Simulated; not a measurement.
The calculation's input:

```
crystal:
  lattice:
    - [2.5051851823, 0.0, 0.0]
    - [1.2500915931, 2.1709960402, 0.0]
    - [0.0, 0.0, 25.6789644448]
  atoms:
    - { symbol: B, position: [0.4998931262, 0.4998931262, 0.3310102328] }
    - { symbol: "N", position: [0.8334068838, 0.8334068838, 0.3310102328] }
    - { symbol: B, position: [0.9998931262, 0.9998931262, 0.4610576197] }
    - { symbol: "N", position: [0.3334068838, 0.3334068838, 0.4610576197] }
    - { symbol: B, position: [0.4998931262, 0.4998931262, 0.5911050065] }
    - { symbol: "N", position: [0.8334068838, 0.8334068838, 0.5911050065] }
    - { symbol: B, position: [0.8334068838, 0.8334068838, 0.6518551198], spin: 1.0 }
basis:
  ecutwfc: 420
kpoints:
  mp_grid: { grid: [12, 12, 1] }
hamiltonian:
  xc: pbe
  dispersion: d3bj
scf:
  occupations: { method: gaussian, width: 0.05 }
output:
  forces: true
  eigenvalues: true
  populations: true
  write_density: true
  write_potential: true
  elf: true
  volumetric_format: npy
magnetization:
  spin_polarized: true
relax:
  adjacent_minimum: "off"
  f_tol: 0.03
  max_steps: 70
  constraints: [{ sites: [0, 1] }]
efield:
  axis: 3
  dipole_correction: true
  ramp_width: 0.04
```

Run with:

```sh
dft run input.yaml --threads 1 --pin off --max-ram 2560MiB --backend cpu --events-out ev --progress --plain --runs-dir out
```

The fields are those of the relaxed geometry.

The program warned that a starting moment wasn't kept; spin-polarised, but the moments vanished.

Level of theory: DFT PBE+D3(BJ), scalar-relativistic, plane waves, PAW.

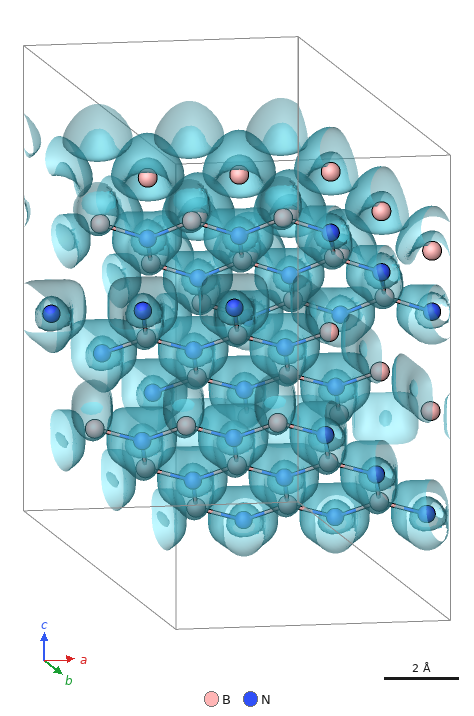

B4N3 (slab). Isosurface of the electron localisation function at 0.7 (cyan), seen at an oblique angle. Core shells and regions of very low density are left out. Sticks mark near contacts.

### Identify the bonds, lone pairs and shells in this picture.

The surface consists of three regions on N in which the atom's valence shell and bonds are merged and one ring or bowl of non-bonding electrons around B, counted in one cell of 7 atoms. Counts are for one cell; the picture repeats the cell along the surface.

Values along some short contacts:
B–N (1.45 Å): the ELF peaks at about 0.95 between the atoms.

### Does the calculation make it a metal, or give it a gap?

It is gapless in this calculation (a metal or semimetal).

Time and hardware: the PBE+D3(BJ) relaxation behind this (7 atoms in its input) took 15 min (wall time) on one thread of AMD EPYC 7R43 (Zen 3), with a peak memory of 0.55 GiB. The host was shared with other jobs. The program was a development build.
